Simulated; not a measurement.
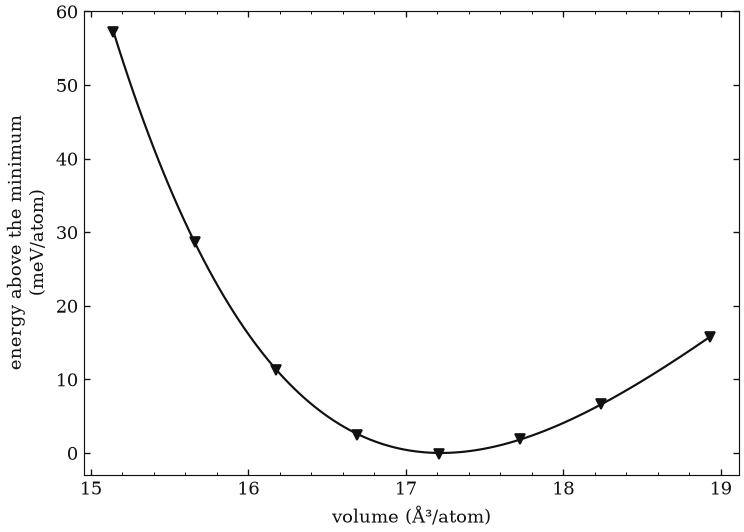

The plot gives the computed energy above the minimum against volume.

Method: third-order Birch-Murnaghan fit to density functional energies at scaled volumes of the given relaxed cell, shape and atoms relaxed at each volume (as far as symmetry leaves them free); energies count from the fitted minimum; plane waves with PAW datasets, Γ-centred k mesh. Level: PBE with D3(BJ), no spin polarisation.

**For which of these solids was it computed?**
A. Hg, P6/mmm (No. 191)
B. Cl, Cmce (No. 64)
C. MoS₂, R3m (No. 160)

C, MoS₂: energy above the minimum from −0.1 meV/atom to 57.2 meV/atom, V0 17.22 Å³/atom, B0 44.7 GPa. The others give: Hg, energy above the minimum from −0.2 meV/atom to 41.1 meV/atom, V0 25.77 Å³/atom, B0 24.5 GPa; Cl, energy above the minimum from 0.0 meV/atom to 13.3 meV/atom, V0 27.15 Å³/atom, B0 7.52 GPa.

For Cl, limits of the calculation: lies under the reference phase in this functional.

For MoS₂, limits of the calculation: a crossing between the sampled k points may be missed; pressure derivative unusual.

Wall time of the runs with 3 to 4 atoms in the input, where recorded: PBE+D3(BJ) fixed-volume relaxation (21 runs), 23 s to 1.9 min each; PBE+D3(BJ) cell relaxation (3 runs), 52 s to 1.8 min each. They ran on one thread of Arm Neoverse V1 or Arm Neoverse V2. This isn't a like-for-like benchmark. The hosts were shared, so the times are rough. The program was a development build.
